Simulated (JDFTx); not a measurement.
# Geometry relaxation, with input and output: CsPbCl3 (part 1 of 2)

CsPbCl3 (5 atoms in the cell), computed with Kohn-Sham DFT of a periodic cell, PBE, SPMS-PBE-1.0, no spin polarisation (JDFTx 1.7.0 (patched build)).

The structure derives from an entry of the Crystallography Open Database.

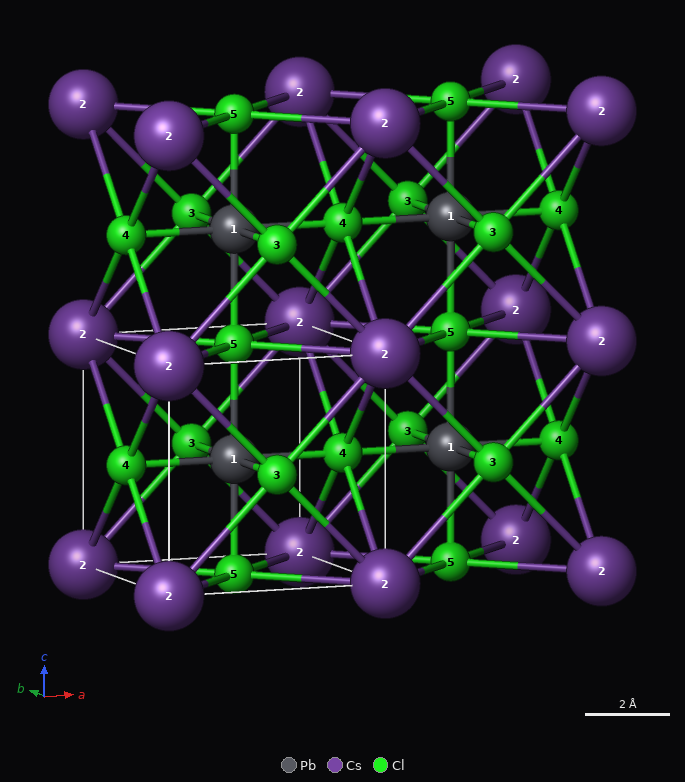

The input geometry (ball-and-stick view of the cell of the calculation, repeated 2 × 1 × 2, seen slightly off an axis; atoms are numbered from 1 in the order of the input). An atom can appear more than once, as a periodic image.

**The input**
```
lattice \
   10.5919149285     0.0000000000     0.0000000000 \
    0.0000000000    10.5919149285     0.0000000000 \
    0.0000000000     0.0000000000    10.5919149285
coords-type Lattice
ion Pb     0.5000000000     0.5000000000     0.5000000000 1
ion Cs     0.0000000000     0.0000000000     0.0000000000 1
ion Cl     0.5000000000     0.0000000000     0.5000000000 1
ion Cl     0.0000000000     0.5000000000     0.5000000000 1
ion Cl     0.5000000000     0.5000000000     0.0000000000 1

ion-species pseudo/Pb.upf
ion-species pseudo/Cs.upf
ion-species pseudo/Cl.upf
elec-cutoff 40 320
elec-ex-corr gga-PBE
kpoint-folding 1 1 1
elec-smearing Fermi 0.0018374661
elec-n-bands 30
electronic-SCF nIterations 100 energyDiffThreshold 1e-09
electronic-minimize nIterations 30 energyDiffThreshold 1e-7
forces-output-coords Cartesian
lattice-minimize nIterations 40 energyDiffThreshold 1e-6

dump-name run.$VAR
dump End Ecomponents EigStats BandEigs Kpoints Forces Stress
```

Machine: 1 thread of AMD EPYC (Zen 5), 32 GiB of memory available, shared host.

Command:
```bash
jdftx -c 1 -i CsPbCl3.in -o CsPbCl3.out
```

**Log**
```
*************** JDFTx 1.7.0 (patched build) ***************

Input parsed successfully to the following command list (including defaults):
[... the input with its defaults ...]

---------- Setting up symmetries ----------

Found 48 point-group symmetries of the bravais lattice
Found 48 space-group symmetries with basis
Applied RMS atom displacement 0 bohrs to make symmetries exact.

---------- Initializing the Grid ----------
R =
[      10.5919            0            0  ]
[            0      10.5919            0  ]
[            0            0      10.5919  ]
unit cell volume = 1188.29
G =
[   0.593206          0          0  ]
[          0   0.593206          0  ]
[          0          0   0.593206  ]
Minimum fftbox size, Smin = [  88  88  88  ]
Chosen fftbox size, S = [  90  90  90  ]

---------- Initializing tighter grid for wavefunction operations ----------
R =
[      10.5919            0            0  ]
[            0      10.5919            0  ]
[            0            0      10.5919  ]
unit cell volume = 1188.29
G =
[   0.593206          0          0  ]
[          0   0.593206          0  ]
[          0          0   0.593206  ]
Minimum fftbox size, Smin = [  64  64  64  ]
Chosen fftbox size, S = [  64  64  64  ]

---------- Exchange Correlation functional ----------
Initalized PBE GGA exchange.
Initalized PBE GGA correlation.

---------- Setting up pseudopotentials ----------
Width of ionic core gaussian charges (only for fluid interactions / plotting) set to 0

Reading pseudopotential file 'pseudo/Pb.upf':
  'Pb' pseudopotential, 'PBE' functional
  Generated using ONCVPSP code by D. R. Hamann
  14 valence electrons, 3 orbitals, 6 projectors, 1001 radial grid points, with lMax = 2
    5D    l: 2   occupation: 10.0   eigenvalue: -0.778249
    6S    l: 0   occupation:  2.0   eigenvalue: -0.442471
    6P    l: 1   occupation:  2.0   eigenvalue: -0.128539
  Core radius for overlap checks: 2.96 bohrs.

Reading pseudopotential file 'pseudo/Cs.upf':
  'Cs' pseudopotential, 'PBE' functional
  Generated using ONCVPSP code by D. R. Hamann
  9 valence electrons, 3 orbitals, 8 projectors, 1001 radial grid points, with lMax = 3
    5S    l: 0   occupation:  2.0   eigenvalue: -0.982388
    5P    l: 1   occupation:  6.0   eigenvalue: -0.496786
    6S    l: 0   occupation:  1.0   eigenvalue: -0.076670
  WARNING: large normalization error in atomic orbital 2s (integral: 0.961980).
  Core radius for overlap checks: 2.38 bohrs.

Reading pseudopotential file 'pseudo/Cl.upf':
  'Cl' pseudopotential, 'PBE' functional
  Generated using ONCVPSP code by D. R. Hamann
  7 valence electrons, 2 orbitals, 6 projectors, 1001 radial grid points, with lMax = 2
    3S    l: 0   occupation:  2.0   eigenvalue: -0.760417
    3P    l: 1   occupation:  5.0   eigenvalue: -0.315867
  Core radius for overlap checks: 1.84 bohrs.

Initialized 3 species with 5 total atoms.

Folded 1 k-points by 1x1x1 to 1 k-points.

---------- Setting up k-points, bands, fillings ----------
No reducable k-points.
Computing the number of bands and number of electrons
Calculating initial fillings.
nElectrons:  44.000000   nBands: 30   nStates: 1

----- Setting up reduced wavefunction bases (one per k-point) -----
average nbasis = 14363.000 , ideal nbasis = 14358.446

---------- Setting up ewald sum ----------
Optimum gaussian width for ewald sums = 3.231391 bohr.
Real space sum over 729 unit cells with max indices [  4  4  4  ]
Reciprocal space sum over 2197 terms with max indices [  6  6  6  ]

---------- Allocating electronic variables ----------
Initializing wave functions:  linear combination of atomic orbitals
Note: number of bands (30) exceeds available atomic orbitals (26)
Pb pseudo-atom occupations:   s ( 2 )  p ( 2 )  d ( 10 )
Cs pseudo-atom occupations:   s ( 2 1 )  p ( 6 )
Cl pseudo-atom occupations:   s ( 2 )  p ( 5 )
	FillingsUpdate:  mu: +0.266083300  nElectrons: 44.000000
LCAOMinimize: Iter:   0  F: -121.7266785834964367  |grad|_K:  1.021e-02  alpha:  1.000e+00
	FillingsUpdate:  mu: +0.261337126  nElectrons: 44.000000
LCAOMinimize: Iter:   1  F: -121.7561267133474132  |grad|_K:  5.809e-04  alpha:  5.729e-01  linmin: -1.435e-01  cgtest:  4.725e-01
LCAOMinimize: Encountered beta<0, resetting CG.
[... 6 lines of inner loops ...]
LCAOMinimize: Iter:   4  F: -121.7562629399191110  |grad|_K:  1.777e-06  alpha:  8.169e-01  linmin: -1.195e-04  cgtest:  1.048e-03
	FillingsUpdate:  mu: +0.261282443  nElectrons: 44.000000
LCAOMinimize: Iter:   5  F: -121.7562629408396617  |grad|_K:  2.089e-08  alpha:  6.477e-01  linmin: -4.046e-03  cgtest: -5.906e-04
LCAOMinimize: Converged (|Delta F|<1.000000e-06 for 2 iters).

--------- Lattice Minimization ---------

-------- Electronic minimization -----------
Will mix electronic density at each iteration.
	FillingsUpdate:  mu: +0.261282443  nElectrons: 44.000000
	FillingsUpdate:  mu: +0.224755343  nElectrons: 44.000000
SCF: Cycle:  0   F: -121.808035800286888   dF: -5.177e-02   |Residual|: 1.100e-01   |deigs|: 1.086e-01
	FillingsUpdate:  mu: +0.223388108  nElectrons: 44.000000
SCF: Cycle:  1   F: -121.820612906245344   dF: -1.258e-02   |Residual|: 4.131e-02   |deigs|: 1.416e-02
	FillingsUpdate:  mu: +0.222938490  nElectrons: 44.000000
SCF: Cycle:  2   F: -121.822026673182734   dF: -1.414e-03   |Residual|: 9.859e-03   |deigs|: 4.235e-03
	FillingsUpdate:  mu: +0.222986920  nElectrons: 44.000000
SCF: Cycle:  3   F: -121.822116853255196   dF: -9.018e-05   |Residual|: 2.513e-03   |deigs|: 1.013e-03
	FillingsUpdate:  mu: +0.223064402  nElectrons: 44.000000
SCF: Cycle:  4   F: -121.822137576653617   dF: -2.072e-05   |Residual|: 1.342e-03   |deigs|: 5.402e-04
	FillingsUpdate:  mu: +0.223164764  nElectrons: 44.000000
SCF: Cycle:  5   F: -121.822142850026523   dF: -5.273e-06   |Residual|: 4.027e-04   |deigs|: 2.152e-04
	FillingsUpdate:  mu: +0.223231942  nElectrons: 44.000000
SCF: Cycle:  6   F: -121.822145448734915   dF: -2.599e-06   |Residual|: 1.601e-04   |deigs|: 1.798e-04
	FillingsUpdate:  mu: +0.223241220  nElectrons: 44.000000
SCF: Cycle:  7   F: -121.822146941556298   dF: -1.493e-06   |Residual|: 8.084e-05   |deigs|: 1.129e-04
	FillingsUpdate:  mu: +0.223242985  nElectrons: 44.000000
SCF: Cycle:  8   F: -121.822147962629174   dF: -1.021e-06   |Residual|: 6.427e-05   |deigs|: 6.607e-05
	FillingsUpdate:  mu: +0.223241726  nElectrons: 44.000000
SCF: Cycle:  9   F: -121.822148653348393   dF: -6.907e-07   |Residual|: 2.826e-05   |deigs|: 3.977e-05
	FillingsUpdate:  mu: +0.223240872  nElectrons: 44.000000
SCF: Cycle: 10   F: -121.822149137721624   dF: -4.844e-07   |Residual|: 1.494e-05   |deigs|: 2.513e-05
	FillingsUpdate:  mu: +0.223241378  nElectrons: 44.000000
SCF: Cycle: 11   F: -121.822149594534352   dF: -4.568e-07   |Residual|: 1.414e-05   |deigs|: 6.335e-03
	FillingsUpdate:  mu: +0.223241437  nElectrons: 44.000000
SCF: Cycle: 12   F: -121.822149805957196   dF: -2.114e-07   |Residual|: 1.300e-05   |deigs|: 1.589e-03
	FillingsUpdate:  mu: +0.223241279  nElectrons: 44.000000
SCF: Cycle: 13   F: -121.822150048780458   dF: -2.428e-07   |Residual|: 1.758e-05   |deigs|: 2.669e-04
	FillingsUpdate:  mu: +0.223241212  nElectrons: 44.000000
SCF: Cycle: 14   F: -121.822150136013335   dF: -8.723e-08   |Residual|: 2.052e-05   |deigs|: 2.077e-05
	FillingsUpdate:  mu: +0.223241230  nElectrons: 44.000000
SCF: Cycle: 15   F: -121.822150240027227   dF: -1.040e-07   |Residual|: 2.231e-05   |deigs|: 1.579e-05
	FillingsUpdate:  mu: +0.223241272  nElectrons: 44.000000
SCF: Cycle: 16   F: -121.822150271144110   dF: -3.112e-08   |Residual|: 2.261e-05   |deigs|: 3.673e-06
	FillingsUpdate:  mu: +0.223241422  nElectrons: 44.000000
SCF: Cycle: 17   F: -121.822150310767768   dF: -3.962e-08   |Residual|: 2.329e-05   |deigs|: 3.971e-06
	FillingsUpdate:  mu: +0.223241495  nElectrons: 44.000000
SCF: Cycle: 18   F: -121.822150323107820   dF: -1.234e-08   |Residual|: 2.395e-05   |deigs|: 1.096e-06
	FillingsUpdate:  mu: +0.223241575  nElectrons: 44.000000
SCF: Cycle: 19   F: -121.822150338476149   dF: -1.537e-08   |Residual|: 2.519e-05   |deigs|: 1.279e-06
	FillingsUpdate:  mu: +0.223241487  nElectrons: 44.000000
SCF: Cycle: 20   F: -121.822150343120938   dF: -4.645e-09   |Residual|: 2.552e-05   |deigs|: 5.311e-07
	FillingsUpdate:  mu: +0.223241930  nElectrons: 44.000000
SCF: Cycle: 21   F: -121.822150349397560   dF: -6.277e-09   |Residual|: 2.321e-05   |deigs|: 1.782e-06
	FillingsUpdate:  mu: +0.223242143  nElectrons: 44.000000
SCF: Cycle: 22   F: -121.822150351489199   dF: -2.092e-09   |Residual|: 2.064e-05   |deigs|: 1.468e-06
	FillingsUpdate:  mu: +0.223242299  nElectrons: 44.000000
SCF: Cycle: 23   F: -121.822150353767057   dF: -2.278e-09   |Residual|: 1.790e-05   |deigs|: 2.333e-06
	FillingsUpdate:  mu: +0.223242613  nElectrons: 44.000000
SCF: Cycle: 24   F: -121.822150354775971   dF: -1.009e-09   |Residual|: 1.806e-05   |deigs|: 1.563e-06
	FillingsUpdate:  mu: +0.223241824  nElectrons: 44.000000
SCF: Cycle: 25   F: -121.822150355333562   dF: -5.576e-10   |Residual|: 2.280e-05   |deigs|: 3.709e-06
	FillingsUpdate:  mu: +0.223242876  nElectrons: 44.000000
SCF: Cycle: 26   F: -121.822150356384313   dF: -1.051e-09   |Residual|: 1.602e-05   |deigs|: 5.259e-06
	FillingsUpdate:  mu: +0.223242905  nElectrons: 44.000000
SCF: Cycle: 27   F: -121.822150356620995   dF: -2.367e-10   |Residual|: 1.403e-05   |deigs|: 5.363e-07
	FillingsUpdate:  mu: +0.223244109  nElectrons: 44.000000
SCF: Cycle: 28   F: -121.822150356716577   dF: -9.558e-11   |Residual|: 2.064e-05   |deigs|: 5.472e-06
SCF: Converged (|Delta E|<1.000000e-09 for 2 iters).

Setting wave functions to eigenvectors of Hamiltonian
# Lattice vectors:
R =
[      10.5919            0            0  ]
[            0      10.5919            0  ]
[            0            0      10.5919  ]
unit cell volume = 1188.29

# Strain tensor in Cartesian coordinates:
[            0            0            0  ]
[            0            0            0  ]
[            0            0            0  ]

# Stress tensor in Cartesian coordinates [Eh/a0^3]:
[  5.43124e-05            0            0  ]
[            0  5.43124e-05            0  ]
[            0            0  5.43124e-05  ]

# Ionic positions in lattice coordinates:
ion Pb   0.500000000000000   0.500000000000000   0.500000000000000 1
ion Cs   0.000000000000000   0.000000000000000   0.000000000000000 1
ion Cl   0.500000000000000   0.000000000000000   0.500000000000000 1
ion Cl   0.000000000000000   0.500000000000000   0.500000000000000 1
ion Cl   0.500000000000000   0.500000000000000   0.000000000000000 1

# Forces in Cartesian coordinates:
force Pb   0.000000000000000   0.000000000000000   0.000000000000000 1
force Cs  -0.000000000000000   0.000000000000000   0.000000000000000 1
force Cl  -0.000000000000000   0.000000000000000  -0.000000000000000 1
force Cl   0.000000000000000  -0.000000000000000  -0.000000000000000 1
force Cl  -0.000000000000000  -0.000000000000000   0.000000000000000 1

# Energy components:
   Eewald =      -87.4707110450566176
       EH =       30.9975205511145404
     Eloc =      -87.2480372997025313
      Enl =       -2.9773024344762775
      Exc =      -35.8408164238534326
 Exc_core =       13.8383793343277492
       KE =       46.8788169609299814
-------------------------------------
     Etot =     -121.8221503567165769
       TS =        0.0000000000000002
-------------------------------------
        F =     -121.8221503567165769

LatticeMinimize: Iter:   0  F: -121.822150356716577  |grad|_K:  1.055e-02

#--- Lowdin population analysis ---
# oxidation-state Pb +0.552
# oxidation-state Cs +0.641
# oxidation-state Cl -0.371 -0.371 -0.371

-------- Electronic minimization -----------
Will mix electronic density at each iteration.
	FillingsUpdate:  mu: +0.223244109  nElectrons: 44.000000
	FillingsUpdate:  mu: +0.223921742  nElectrons: 44.000000
SCF: Cycle:  0   F: -121.822259909265966   dF: -1.183e-06   |Residual|: 1.954e-04   |deigs|: 4.387e-06
	FillingsUpdate:  mu: +0.223921642  nElectrons: 44.000000
SCF: Cycle:  1   F: -121.822259962062020   dF: -5.280e-08   |Residual|: 8.575e-05   |deigs|: 2.007e-05
	FillingsUpdate:  mu: +0.223921157  nElectrons: 44.000000
SCF: Cycle:  2   F: -121.822259972416603   dF: -1.035e-08   |Residual|: 2.698e-05   |deigs|: 1.358e-05
	FillingsUpdate:  mu: +0.223920398  nElectrons: 44.000000
SCF: Cycle:  3   F: -121.822259973661943   dF: -1.245e-09   |Residual|: 1.240e-05   |deigs|: 2.964e-06
	FillingsUpdate:  mu: +0.223919638  nElectrons: 44.000000
SCF: Cycle:  4   F: -121.822259973998285   dF: -3.363e-10   |Residual|: 4.065e-06   |deigs|: 1.985e-06
	FillingsUpdate:  mu: +0.223919366  nElectrons: 44.000000
SCF: Cycle:  5   F: -121.822259974129565   dF: -1.313e-10   |Residual|: 2.206e-06   |deigs|: 8.877e-07
SCF: Converged (|Delta E|<1.000000e-09 for 2 iters).

Setting wave functions to eigenvectors of Hamiltonian
LatticeMinimize: 	Wolfe criterion not satisfied: alpha: 1  (E-E0)/|gdotd0|: -0.984151  gdotd/gdotd0: 0.970044 (taking cubic step)

-------- Electronic minimization -----------
Will mix electronic density at each iteration.
	FillingsUpdate:  mu: +0.223919366  nElectrons: 44.000000
	FillingsUpdate:  mu: +0.225279785  nElectrons: 44.000000
SCF: Cycle:  0   F: -121.822469380967959   dF: -4.758e-06   |Residual|: 4.009e-04   |deigs|: 1.769e-05
	FillingsUpdate:  mu: +0.225279311  nElectrons: 44.000000
SCF: Cycle:  1   F: -121.822469600911461   dF: -2.199e-07   |Residual|: 1.758e-04   |deigs|: 4.115e-05
	FillingsUpdate:  mu: +0.225278231  nElectrons: 44.000000
SCF: Cycle:  2   F: -121.822469644722588   dF: -4.381e-08   |Residual|: 5.545e-05   |deigs|: 2.816e-05
	FillingsUpdate:  mu: +0.225276661  nElectrons: 44.000000
SCF: Cycle:  3   F: -121.822469649744761   dF: -5.022e-09   |Residual|: 2.523e-05   |deigs|: 6.103e-06
	FillingsUpdate:  mu: +0.225275036  nElectrons: 44.000000
SCF: Cycle:  4   F: -121.822469650987856   dF: -1.243e-09   |Residual|: 8.451e-06   |deigs|: 4.167e-06
	FillingsUpdate:  mu: +0.225274468  nElectrons: 44.000000
SCF: Cycle:  5   F: -121.822469651425450   dF: -4.376e-10   |Residual|: 4.650e-06   |deigs|: 1.942e-06
	FillingsUpdate:  mu: +0.225273834  nElectrons: 44.000000
SCF: Cycle:  6   F: -121.822469651646458   dF: -2.210e-10   |Residual|: 2.014e-06   |deigs|: 1.886e-06
SCF: Converged (|Delta E|<1.000000e-09 for 2 iters).

Setting wave functions to eigenvectors of Hamiltonian
LatticeMinimize: 	Wolfe criterion not satisfied: alpha: 3  (E-E0)/|gdotd0|: -2.86665  gdotd/gdotd0: 0.91196 (taking cubic step)

-------- Electronic minimization -----------
Will mix electronic density at each iteration.
	FillingsUpdate:  mu: +0.225273834  nElectrons: 44.000000
	FillingsUpdate:  mu: +0.228012207  nElectrons: 44.000000
SCF: Cycle:  0   F: -121.822849393219371   dF: -1.937e-05   |Residual|: 8.258e-04   |deigs|: 7.207e-05
	FillingsUpdate:  mu: +0.228013053  nElectrons: 44.000000
SCF: Cycle:  1   F: -121.822850101017906   dF: -7.078e-07   |Residual|: 3.629e-04   |deigs|: 8.357e-05
	FillingsUpdate:  mu: +0.228009940  nElectrons: 44.000000
SCF: Cycle:  2   F: -121.822850250439046   dF: -1.494e-07   |Residual|: 9.191e-05   |deigs|: 5.486e-05
	FillingsUpdate:  mu: +0.228006618  nElectrons: 44.000000
SCF: Cycle:  3   F: -121.822850263579042   dF: -1.314e-08   |Residual|: 4.583e-05   |deigs|: 1.288e-05
	FillingsUpdate:  mu: +0.228002763  nElectrons: 44.000000
SCF: Cycle:  4   F: -121.822850267367699   dF: -3.789e-09   |Residual|: 1.704e-05   |deigs|: 9.350e-06
	FillingsUpdate:  mu: +0.228001742  nElectrons: 44.000000
SCF: Cycle:  5   F: -121.822850268690956   dF: -1.323e-09   |Residual|: 1.123e-05   |deigs|: 4.407e-06
	FillingsUpdate:  mu: +0.228000461  nElectrons: 44.000000
SCF: Cycle:  6   F: -121.822850269302876   dF: -6.119e-10   |Residual|: 5.377e-06   |deigs|: 4.131e-06
	FillingsUpdate:  mu: +0.228000517  nElectrons: 44.000000
SCF: Cycle:  7   F: -121.822850269558330   dF: -2.555e-10   |Residual|: 4.070e-06   |deigs|: 5.266e-07
SCF: Converged (|Delta E|<1.000000e-09 for 2 iters).

Setting wave functions to eigenvectors of Hamiltonian
# Lattice vectors:
R =
[      10.5493            0            0  ]
[            0      10.5493            0  ]
[            0            0      10.5493  ]
unit cell volume = 1174.01

# Strain tensor in Cartesian coordinates:
[  -0.00402228            0            0  ]
[            0  -0.00402228            0  ]
[            0            0  -0.00402228  ]

# Stress tensor in Cartesian coordinates [Eh/a0^3]:
[  4.36828e-05            0            0  ]
[            0  4.36828e-05            0  ]
[            0            0  4.36828e-05  ]

# Ionic positions in lattice coordinates:
ion Pb   0.500000000000000   0.500000000000000   0.500000000000000 1
ion Cs  -0.000000000000000   0.000000000000000  -0.000000000000000 1
ion Cl   0.500000000000000  -0.000000000000000   0.500000000000000 1
ion Cl   0.000000000000000   0.500000000000000   0.500000000000000 1
ion Cl   0.500000000000000   0.500000000000000  -0.000000000000000 1

# Forces in Cartesian coordinates:
force Pb   0.000000000000000   0.000000000000000   0.000000000000000 1
force Cs  -0.000000000000000  -0.000000000000000  -0.000000000000000 1
force Cl  -0.000000000000000  -0.000000000000000   0.000000000000000 1
force Cl   0.000000000000000   0.000000000000000   0.000000000000000 1
force Cl  -0.000000000000000   0.000000000000000  -0.000000000000000 1

# Energy components:
   Eewald =      -87.8239633736087342
       EH =       30.8241755687022589
     Eloc =      -86.7334508472394816
      Enl =       -2.9710342201355688
      Exc =      -35.8503323233531503
 Exc_core =       13.8383795172270290
       KE =       46.8933754088493302
-------------------------------------
     Etot =     -121.8228502695583302
       TS =        0.0000000000000002
-------------------------------------
        F =     -121.8228502695583302

LatticeMinimize: Iter:   1  F: -121.822850269558330  |grad|_K:  8.386e-03  alpha:  7.000e+00  linmin: -1.000e+00

#--- Lowdin population analysis ---
# oxidation-state Pb +0.552
# oxidation-state Cs +0.635
# oxidation-state Cl -0.368 -0.368 -0.368
```
